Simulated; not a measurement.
GaSb: several calculations on one system

## 1. Relaxation

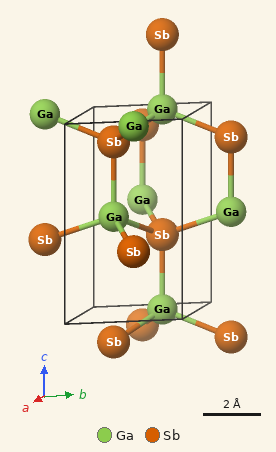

Crystalline GaSb (set up in P6_3mc), before the relaxation. The picture is a ball-and-stick view of the cell of the calculation, seen slightly off an axis.

Level of theory: DFT PBEsol, scalar-relativistic, plane waves, PAW.

The input:
```yaml
crystal:
  lattice:
    - [4.3205190237, 0.0, 0.0]
    - [-2.1602595118, 3.741679232, 0.0]
    - [0.0, 0.0, 7.13296547]
  atoms:
    - { symbol: Ga, position: [0.66666667, 0.33333333, 0.50068308] }
    - { symbol: Ga, position: [0.33333333, 0.66666667, 0.00068308] }
    - { symbol: Sb, position: [0.66666667, 0.33333333, 0.87421692] }
    - { symbol: Sb, position: [0.33333333, 0.66666667, 0.37421692] }
basis:
  ecutwfc: 420
kpoints:
  mp_grid: { grid: [12, 12, 6] }
hamiltonian:
  xc: pbesol
scf:
  occupations: { method: gaussian, width: 0.1 }
output:
  forces: true
  stress: true
  eigenvalues: true
  write_density: true
  write_potential: true
  elf: true
  volumetric_format: npy
relax:
  adjacent_minimum: "off"
  f_tol: 0.005
  max_steps: 80
  cell: { stress_tol: 0.05 }
```

Run as
```bash
dft run input.yaml --threads 1 --pin off --max-ram 2560MiB --backend cpu --events-out ev --progress --plain --runs-dir out
```

What does the optimiser find from here?

Answer. After 2 accepted moves (3 points after the start) the energy has fallen by 0.6 meV per atom. The largest force component goes from 0.018 to 0.0028 eV/Å. Pressure: −0.58 GPa at the start and 0.00 GPa at the end. The SCF was repeated once at an unchanged geometry on a basis and grid sized afresh for the cell, which shifted the energy by 0.1 meV per atom at most. The atoms keep their places relative to the cell (all moves are under 0.005 Å). Cell: a = b 4.321 → 4.305 Å (−0.4 %), c 7.133 → 7.101 Å (−0.5 %). Volume −1.2 %. Near-neighbour distances that change, for instance: Ga1–Sb4 2.653 → 2.642 Å, Ga1–Sb3 2.664 → 2.655 Å. The space group stays P6_3mc (No. 186).

History of the run:

| step | E − E(0), meV/atom | largest force component, eV/Å | pressure, GPa | volume, Å³/atom | note |
| --- | --- | --- | --- | --- | --- |
| 0 | 0.00 | 0.0179 | -0.58 | 28.828 |  |
| 1 | -0.59 | 0.0179 | 0.26 | 28.355 |  |
| 2 | -0.70 | 0.0028 | 0.00 | 28.494 |  |
| 3 | -0.63 | 0.0028 | 0.00 | 28.494 | same geometry, new basis |

## 2. Relaxation

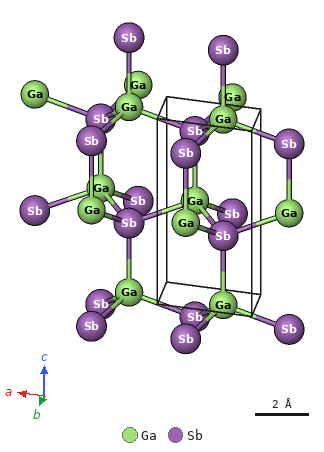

This is the input geometry for a relaxation of solid GaSb (set up in P6_3mc). A ball-and-stick model of the cell of the calculation, repeated 2 × 1 × 1 with one cell outlined, seen from a free direction.

The calculation used an electronic-structure code, DFT PBEsol, scalar-relativistic, plane waves, PAW; settings changed.

Input
```yaml
crystal:
  lattice:
    - [4.3205190237, 0.0, 0.0]
    - [-2.1602595118, 3.741679232, 0.0]
    - [0.0, 0.0, 7.13296547]
  atoms:
    - { symbol: Ga, position: [0.66666667, 0.33333333, 0.50068308] }
    - { symbol: Ga, position: [0.33333333, 0.66666667, 0.00068308] }
    - { symbol: Sb, position: [0.66666667, 0.33333333, 0.87421692] }
    - { symbol: Sb, position: [0.33333333, 0.66666667, 0.37421692] }
basis:
  ecutwfc: 420
kpoints:
  mp_grid: { grid: [12, 12, 6], shift: [0.5, 0.5, 0.5] }
hamiltonian:
  xc: pbesol
scf:
  occupations: { method: methfessel_paxton, width: 0.1 }
output:
  forces: true
  eigenvalues: true
  stress: true
relax:
  adjacent_minimum: "off"
  f_tol: 0.005
  max_steps: 80
  cell: { stress_tol: 0.05 }
```

Run as
```bash
dft run input.yaml --threads 1 --pin off --max-ram 2560MiB --backend cpu --events-out ev --progress --plain --runs-dir out
```

### Predict the outcome.

The atoms keep their places relative to the cell (all moves are under 0.005 Å). Cell: a = b 4.321 → 4.305 Å (−0.4 %), c 7.133 → 7.099 Å (−0.5 %). Volume −1.2 %. Near-neighbour distances that change, for instance: Ga1–Sb4 2.653 → 2.642 Å, Ga1–Sb3 2.664 → 2.655 Å. The space group stays P6_3mc (No. 186). After 2 accepted moves (3 points after the start) the energy has fallen by 0.6 meV per atom. The largest force component goes from 0.021 to 0.00091 eV/Å. Pressure: −0.59 GPa at the start and 0.01 GPa at the end. The SCF was repeated once at an unchanged geometry on a basis and grid sized afresh for the cell, which shifted the energy by 0.1 meV per atom at most. The run took 3.5 min on 1 thread of Arm Neoverse V2 (shared host), peak memory 0.69 GiB.

Step by step:

```csv
step,"E − E(0), meV/atom","largest force component, eV/Å","pressure, GPa","volume, Å³/atom",note
0,0.00,0.0212,-0.59,28.828,
1,-0.60,0.0221,0.27,28.346,
2,-0.72,0.0009,0.01,28.488,
3,-0.65,0.0009,0.01,28.488,"same geometry, new basis"
```

## 3. A change

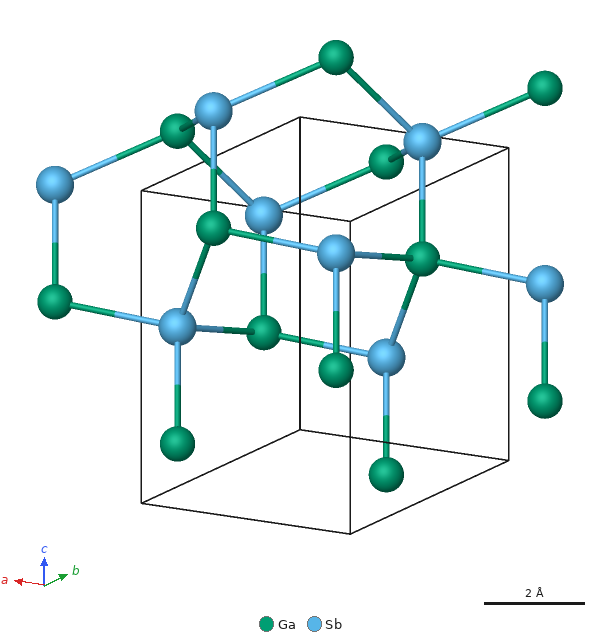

This is solid GaSb (set up in P6_3mc). Style: ball-and-stick. Shown: the cell of the calculation, repeated 2 × 2 × 1 with one cell outlined, from a free direction.

The calculation used an electronic-structure code, DFT PBE, scalar-relativistic, plane waves, PAW. Settings: plane-wave cutoff 420 eV; k-point mesh 12 × 12 × 8; occupations gaussian; smearing width 0.1 eV; no spin polarisation.

The variant: Strain along c alone, +2.0 %, is applied. The other axes are held and the atoms relaxed.

Input
```yaml
crystal:
  lattice:
    - [4.3798021256, 0.0, 0.0]
    - [-2.1899010628, 3.7930199043, 0.0]
    - [0.0, 0.0, 7.3605280055]
  atoms:
    - { symbol: Ga, position: [0.6666666667, 0.3333333333, 0.5009504578] }
    - { symbol: Ga, position: [0.3333333333, 0.6666666667, 0.0009504578] }
    - { symbol: Sb, position: [0.6666666667, 0.3333333333, 0.8739495422] }
    - { symbol: Sb, position: [0.3333333333, 0.6666666667, 0.3739495422] }
basis:
  ecutwfc: 420
kpoints:
  mp_grid: { grid: [12, 12, 8] }
hamiltonian:
  xc: pbe
scf:
  occupations: { method: gaussian, width: 0.1 }
output:
  forces: true
  stress: true
  eigenvalues: true
relax:
  adjacent_minimum: "off"
  f_tol: 0.008
  max_steps: 40
```

Launched with:
```bash
dft run input.yaml --threads 1 --pin off --max-ram 2560MiB --backend cpu --events-out ev --progress --plain --runs-dir out
```

Predict the response.

Answer. Cell: a = b unchanged at 4.380 Å, c 7.216 → 7.361 Å (+2.0 %). Volume +2.0 %. The largest moves relative to the cell, 0.008 Å, are those of Ga1, Ga2, Sb3 and Sb4. Sb3 goes along −c. By element the largest moves are Sb 0.008 Å, Ga 0.008 Å. Among the bonded contacts that change: Ga–Sb 2.700 → 2.738 Å, Ga–Sb 2.687 → 2.699 Å. The space group stays P6_3mc (No. 186). Energy change: +3.5 meV per atom. Pressure: 0.0 GPa before, −0.9 GPa after. The principal stresses (compression positive) are −1.9 GPa along c and −0.3 GPa across it.

Drawn alike, the variant:

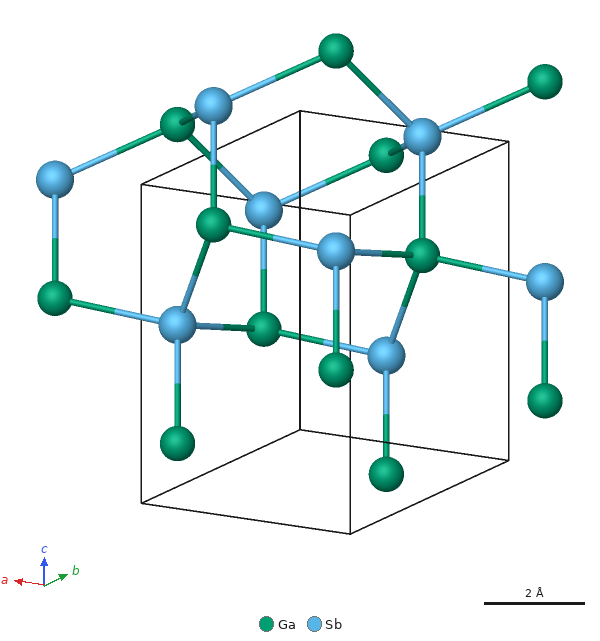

## 4. Series

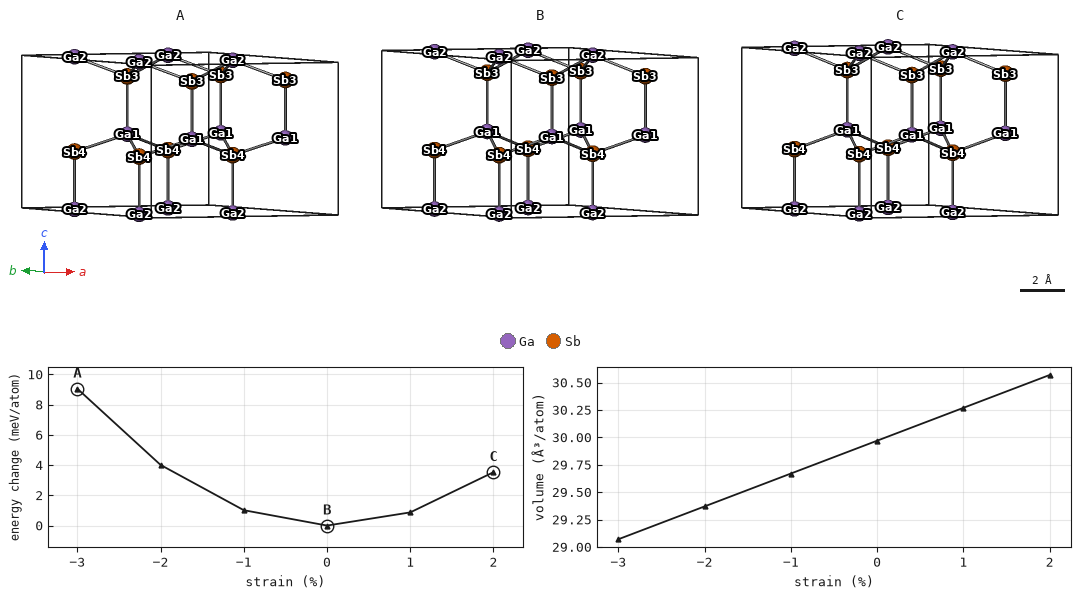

Members of a series of calculations on a crystal of GaSb (set up in P6_3mc), marked on the first curve. A ball-and-stick model of the cell of the calculation, repeated to show the pattern, seen from a free direction.

Computed with DFT PBE, scalar-relativistic, plane waves, PAW. Set-up: plane-wave cutoff 420 eV; k-point mesh 12 × 12 × 8; occupations gaussian; smearing width 0.1 eV; no spin polarisation.

### Which kind of strain is it, and how does the structure respond?

Strain along c alone, the other axes held, atoms relaxed. A (strain −3.0 %): energy change 9.1 meV/atom, volume 29.07 Å³ per atom. B (strain 0.0 %): energy change 0.0 meV/atom, volume 29.97 Å³ per atom. C (strain 2.0 %): energy change 3.5 meV/atom, volume 30.57 Å³ per atom. The rest compares A with C. The drawn cell changes as follows: a = b unchanged at 8.760 Å, c 7.000 → 7.361 Å (+5.2 %); the volume changes by +5.2 %. Some distances before and after: Ga–Sb 2.651 → 2.738 Å, Ga–Sb 2.667 → 2.699 Å.
